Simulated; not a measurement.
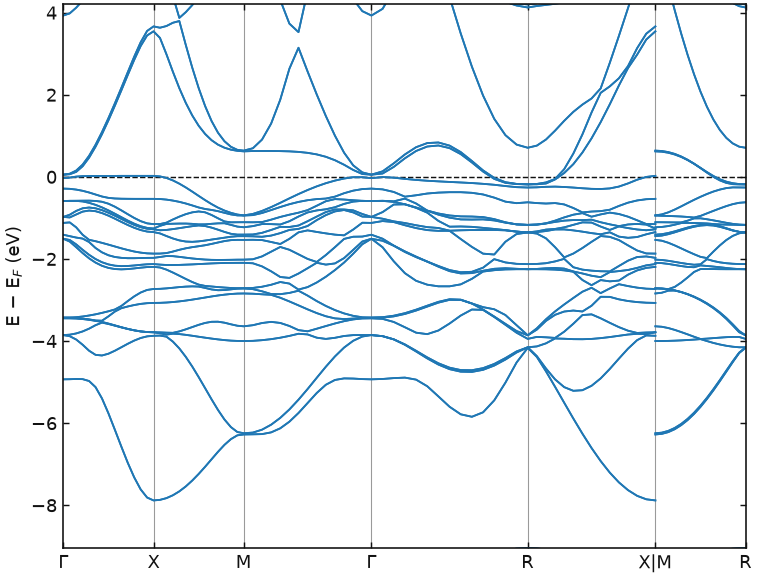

Band structure of Ni$_{3}$Ge, space group Pm-3m, 4 atoms in the cell (cubic a = 3.530 Å). Method: PBEsol, built-in PAW, non-collinear spin, ferromagnetic start that ends with little or no moment, spin-orbit coupling, 8×8×8 k mesh, 420 eV cutoff, Fermi-Dirac smearing of 0.05 eV. Energies are counted from the Fermi level.

A metal: bands cross the Fermi level along this path. At R the nearest levels lie 0.18 eV below and 0.71 eV above the Fermi level.

The PAW data sets were made with another functional. The cell comes from a database of computed structures, and whether it is the stable form of this composition wasn't checked. Bands are joined in order of energy, so crossings between the computed points show as kinks or gaps.

A run of the PBEsol band structure with spin-orbit coupling behind this (4 atoms in its input) took 2 min (wall time) on 2 threads of Arm Neoverse V2, with a peak memory of 0.8 GiB. The host was shared, and the program was a development build.
